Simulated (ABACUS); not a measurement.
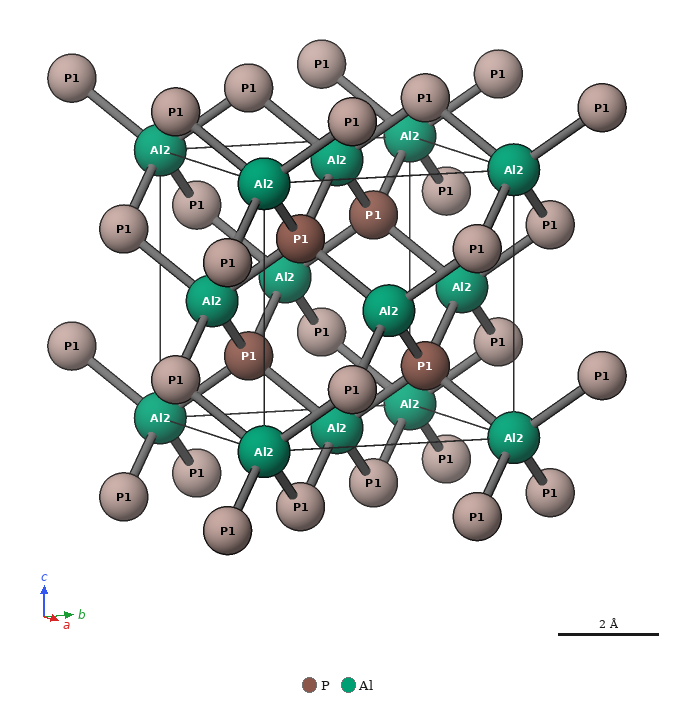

Fig. 1: The structure (ball-and-stick view of the cell 4 times as large as that of the calculation, set on its symmetry axes, seen slightly off an axis; neighbours outside the cell are drawn fainter; atoms are numbered from 1 in the order of the input). Near neighbours in the crystal (not all of them lie inside the picture): P has 4 Al at 2.36 Å; Al has 4 P at 2.36 Å.

**Electronic-structure run, with input and output: AlP (part 1 of 2)**

- system: AlP (F-43m, 2 atoms in the cell)
- method: Kohn-Sham DFT of a periodic cell, PBE, unnamed-code NC PBE, no spin polarisation (ABACUS 3.10.1)

The structure derives from an entry of the Crystallography Open Database.

The program's output
```
ABACUS v3.10.1

               Atomic-orbital Based Ab-initio Computation at UStc

 ------------------------------------------------------------------------------------

 READING GENERAL INFORMATION
                           global_out_dir = OUT.AlP/
                           global_in_card = INPUT
                               pseudo_dir = ./
                              orbital_dir = ./
                                    DSIZE = 4
                                    GSIZE = 1

 READING UNITCELL INFORMATION
                                    ntype = 2
                  lattice constant (Bohr) = 1.88973
              lattice constant (Angstrom) = 1

 READING ATOM TYPE 1
                               atom label = P
                      L=0, number of zeta = 3
                      L=1, number of zeta = 3
                      L=2, number of zeta = 2
                      L=3, number of zeta = 1
             number of atom for this type = 1

 READING ATOM TYPE 2
                               atom label = Al
                      L=0, number of zeta = 3
                      L=1, number of zeta = 3
                      L=2, number of zeta = 2
                      L=3, number of zeta = 1
             number of atom for this type = 1

                        TOTAL ATOM NUMBER = 2
DIRECT COORDINATES
    atom                   x                   y                   z     mag                  vx                  vy                  vz
taud_P1            0.7500000000        0.7500000000        0.7500000000  0.0000        0.0000000000        0.0000000000        0.0000000000
taud_Al1            0.0000000000        0.0000000000        0.0000000000  0.0000        0.0000000000        0.0000000000        0.0000000000

                          Volume (Bohr^3) = 273.253
                             Volume (A^3) = 40.4919

 Lattice vectors: (Cartesian coordinate: in unit of a_0)
                   +0             +2.7255             +2.7255
              +2.7255                  +0             +2.7255
              +2.7255             +2.7255                  +0
 Reciprocal vectors: (Cartesian coordinate: in unit of 2 pi/a_0)
            -0.183453           +0.183453           +0.183453
            +0.183453           -0.183453           +0.183453
            +0.183453           +0.183453           -0.183453
 The esolver type has been set to : ksdft_lcao

                PAO radial cut off (Bohr) = 10

 Read in pseudopotential file is P.upf
                     pseudopotential type = NC
          exchange-correlation functional = PBE
                 nonlocal core correction = 1
                        valence electrons = 5
                                     lmax = 2
                           number of zeta = 2
                     number of projectors = 6
                           L of projector = 0
                           L of projector = 0
                           L of projector = 1
                           L of projector = 1
                           L of projector = 2
                           L of projector = 2
                PAO radial cut off (Bohr) = 10

 Read in pseudopotential file is Al.upf
                     pseudopotential type = NC
          exchange-correlation functional = PBE
                 nonlocal core correction = 1
                        valence electrons = 3
                                     lmax = 2
                           number of zeta = 2
                     number of projectors = 6
                           L of projector = 0
                           L of projector = 0
                           L of projector = 1
                           L of projector = 1
                           L of projector = 2
                           L of projector = 2
     initial pseudo atomic orbital number = 8

 SETUP THE ELECTRONS NUMBER
             electron number of element P = 5
       total electron number of element P = 5
            electron number of element Al = 3
      total electron number of element Al = 3
            AUTOSET number of electrons:  = 8
                           occupied bands = 4
                                   NLOCAL = 58
                                   NBANDS = 14
                                   NBANDS = 14
                                   NLOCAL = 58

 SETUP THE PLANE WAVE BASIS
 energy cutoff for charge/potential (unit:Ry) = 400
            fft grid for charge/potential = [ 48, 48, 48 ]
                        fft grid division = [ 4, 4, 4 ]
        big fft grid for charge/potential = [ 12, 12, 12 ]
                                     nbxx = 432
                                     nrxx = 27648

 SETUP PLANE WAVES FOR CHARGE/POTENTIAL
                    number of plane waves = 36853
                         number of sticks = 1483

 PARALLEL PW FOR CHARGE/POTENTIAL
     PROC   COLUMNS(POT)             PW
        1            371           9214
        2            370           9213
        3            372           9213
        4            370           9213
 --------------- sum -------------------
        4           1483          36853
                            number of |g| = 356
                                  max |g| = 36.179
                                  min |g| = 0.269239

----------- Double Check Mixing Parameters Begin ------------
mixing_type: broyden
mixing_beta: 0.7
mixing_gg0: 1
mixing_gg0_min: 0.1
mixing_ndim: 8
----------- Double Check Mixing Parameters End ------------

 LATTICE VECTORS: (CARTESIAN COORDINATE: IN UNIT OF A0)
                   +0             +2.7255             +2.7255
              +2.7255                  +0             +2.7255
              +2.7255             +2.7255                  +0
                       right hand lattice = 1
                                   NORM_A = 3.85444
                                   NORM_B = 3.85444
                                   NORM_C = 3.85444
                           ALPHA (DEGREE) = 60
                           BETA  (DEGREE) = 60
                           GAMMA (DEGREE) = 60

 The lattice vectors have been changed (STRU_SIMPLE.cif)

(for optimal symmetric configuration:)
                             BRAVAIS TYPE = 3
                     BRAVAIS LATTICE NAME = 03. Cubic F (face-centered)
                                    ibrav = 3
                                    IBRAV = 3
                                  BRAVAIS = FACE CENTERED CUBIC
                       LATTICE CONSTANT A = 5.451
Original cell was already a primitive cell.
                        ROTATION MATRICES = 48
              PURE POINT GROUP OPERATIONS = 24
                   SPACE GROUP OPERATIONS = 24
                                       C2 = 3
                                       C3 = 8
                                       C4 = 0
                                       C6 = 0
                                       S1 = 6
                                       S3 = 0
                                       S4 = 6
                                       S6 = 0
                              POINT GROUP = T_d
                                       C2 = 3
                                       C3 = 8
                                       C4 = 0
                                       C6 = 0
                                       S1 = 6
                                       S3 = 0
                                       S4 = 6
                                       S6 = 0
               POINT GROUP IN SPACE GROUP = T_d

 SETUP K-POINTS
                                    nspin = 1
                   Input type of k points = Monkhorst-Pack(Gamma)
                                   nkstot = 343
                       right hand lattice = 1
(for reciprocal lattice: )
                             BRAVAIS TYPE = 2
                     BRAVAIS LATTICE NAME = 02. Cubic I (body-centered)
                                    ibrav = 2
                       right hand lattice = 1
(for k-lattice: )
                             BRAVAIS TYPE = 2
                     BRAVAIS LATTICE NAME = 02. Cubic I (body-centered)
                                    ibrav = 2
                       right hand lattice = 1
                        ROTATION MATRICES = 48
                               nkstot_ibz = 20
K-POINTS REDUCTION ACCORDING TO SYMMETRY
     IBZ    DIRECT_X    DIRECT_Y    DIRECT_Z  WEIGHT  ibz2bz
       1  0.00000000  0.00000000  0.00000000  0.0029       0
       2  0.14285714  0.14285714  0.14285714  0.0233       1
       3  0.28571429  0.28571429  0.28571429  0.0233       2
       4  0.42857143  0.42857143  0.42857143  0.0233       3
       5  0.14285714  0.14285714  0.00000000  0.0175       8
       6  0.28571429  0.14285714  0.28571429  0.0700       9
       7  0.42857143  0.28571429  0.42857143  0.0700      10
       8 -0.42857143  0.42857143  0.42857143  0.0700      11
       9  0.42857143  0.28571429  0.28571429  0.0700      12
      10  0.28571429  0.14285714  0.14285714  0.0350      13
      11  0.28571429  0.28571429  0.00000000  0.0175      16
      12  0.42857143  0.42857143  0.14285714  0.0700      17
      13 -0.28571429  0.42857143  0.42857143  0.0700      18
      14 -0.42857143  0.28571429  0.28571429  0.0350      19
      15  0.42857143  0.42857143  0.00000000  0.0175      24
      16 -0.14285714  0.42857143  0.42857143  0.0350      25
      17  0.42857143  0.28571429  0.14285714  0.0700      66
      18 -0.42857143  0.42857143  0.28571429  0.1399      67
      19 -0.42857143  0.42857143  0.14285714  0.0700      74
      20 -0.28571429  0.42857143  0.28571429  0.0700      75

                               nkstot now = 20
[... K-POINTS DIRECT COORDINATES: 20 rows ...]

           k-point number in this process = 20
       minimum distributed K point number = 20
[... stars of the k points ...]

[... K-POINTS CARTESIAN COORDINATES: 20 rows ...]

[... K-POINTS DIRECT COORDINATES: 20 rows ...]

 SETUP PLANE WAVES FOR WAVE FUNCTIONS
     energy cutoff for wavefunc (unit:Ry) = 100
              fft grid for wave functions = [ 48, 48, 48 ]
                    number of plane waves = 5961
                         number of sticks = 433

 PARALLEL PW FOR WAVE FUNCTIONS
     PROC   COLUMNS(POT)             PW
        1            109           1492
        2            108           1489
        3            108           1489
        4            108           1491
 --------------- sum -------------------
        4            433           5961

 SET NONLOCAL PSEUDOPOTENTIAL PROJECTORS
 SET NONLOCAL PSEUDOPOTENTIAL PROJECTORS
 max number of nonlocal projetors among all species is 6

 -------------------------------------------
 SELF-CONSISTENT
 -------------------------------------------

 SETUP SEARCHING RADIUS FOR PROGRAM TO SEARCH ADJACENT ATOMS
                  longest orb rcut (Bohr) = 8
   longest nonlocal projector rcut (Bohr) = 2.4
                     search radius (Bohr) = 20.8
              searching radius is (Bohr)) = 20.8
         searching radius unit is (Bohr)) = 1.89
                         PeriodicBoundary = 1
                        Radius(unit:lat0) = 11
                                   glayer = [ 5, 5, 5 ]
                             glayer_minus = [ 4, 4, 4 ]

Find the coordinate range of the input atom(unit:lat0).
                                  min_tau = [ -21.8, -21.8, -21.8 ]
                                  max_tau = [ 25.9, 25.9, 25.9 ]
                                BoxNumber = [ 9, 9, 9 ]

 SETUP EXTENDED REAL SPACE GRID FOR GRID INTEGRATION
                          real space grid = [ 48, 48, 48 ]
                 big cell numbers in grid = [ 12, 12, 12 ]
             meshcell numbers in big cell = [ 4, 4, 4 ]
                        extended fft grid = [ 17, 17, 17 ]
                dimension of extened grid = [ 47, 47, 47 ]
                            UnitCellTotal = 125
              Atom number in sub-FFT-grid = 2
    Local orbitals number in sub-FFT-grid = 58
                                ParaV.nnr = 68035
                                 init_chg = atomic

 LCAO ALGORITHM --------------- ION=   1  ELEC=   1--------------------------------

 Density error is 0.172804836281
----------------------------------------------------------
     Energy           Rydberg                 eV
----------------------------------------------------------
 E_KohnSham     -26.2191661094       -356.7300558967
 E_Harris       -25.7490284924       -350.3335054603
 E_Fermi        0.3977404591         5.4115365689
----------------------------------------------------------

 LCAO ALGORITHM --------------- ION=   1  ELEC=   2--------------------------------

 Density error is 0.0499274142925
----------------------------------------------------------
     Energy           Rydberg                 eV
----------------------------------------------------------
 E_KohnSham     -26.2335669595       -356.9259895133
 E_Harris       -26.2428810481       -357.0527141907
 E_Fermi        0.4306804390         5.8597079871
----------------------------------------------------------

 LCAO ALGORITHM --------------- ION=   1  ELEC=   3--------------------------------

 Density error is 0.0155572935723
----------------------------------------------------------
     Energy           Rydberg                 eV
----------------------------------------------------------
 E_KohnSham     -26.2340537906       -356.9326131905
 E_Harris       -26.2038521724       -356.5216990942
 E_Fermi        0.4312298326         5.8671828713
----------------------------------------------------------

 LCAO ALGORITHM --------------- ION=   1  ELEC=   4--------------------------------

 Density error is 0.00185678044043
----------------------------------------------------------
     Energy           Rydberg                 eV
----------------------------------------------------------
 E_KohnSham     -26.2340861889       -356.9330539920
 E_Harris       -26.2326143979       -356.9130292485
 E_Fermi        0.4343945776         5.9102414351
----------------------------------------------------------

 LCAO ALGORITHM --------------- ION=   1  ELEC=   5--------------------------------

 Density error is 0.000227229925492
----------------------------------------------------------
     Energy           Rydberg                 eV
----------------------------------------------------------
 E_KohnSham     -26.2340872117       -356.9330679076
 E_Harris       -26.2341935994       -356.9345153873
 E_Fermi        0.4350469078         5.9191168437
----------------------------------------------------------

 LCAO ALGORITHM --------------- ION=   1  ELEC=   6--------------------------------

 Density error is 4.0071627439e-05
----------------------------------------------------------
     Energy           Rydberg                 eV
----------------------------------------------------------
 E_KohnSham     -26.2340872410       -356.9330683062
 E_Harris       -26.2339606802       -356.9313463585
 E_Fermi        0.4350697864         5.9194281229
----------------------------------------------------------

 LCAO ALGORITHM --------------- ION=   1  ELEC=   7--------------------------------

 Density error is 7.91305651941e-06
----------------------------------------------------------
     Energy           Rydberg                 eV
----------------------------------------------------------
 E_KohnSham     -26.2340872427       -356.9330683301
 E_Harris       -26.2341152987       -356.9334500508
 E_Fermi        0.4350888293         5.9196872148
----------------------------------------------------------

 LCAO ALGORITHM --------------- ION=   1  ELEC=   8--------------------------------

 Density error is 3.55428836484e-07
----------------------------------------------------------
     Energy           Rydberg                 eV
```
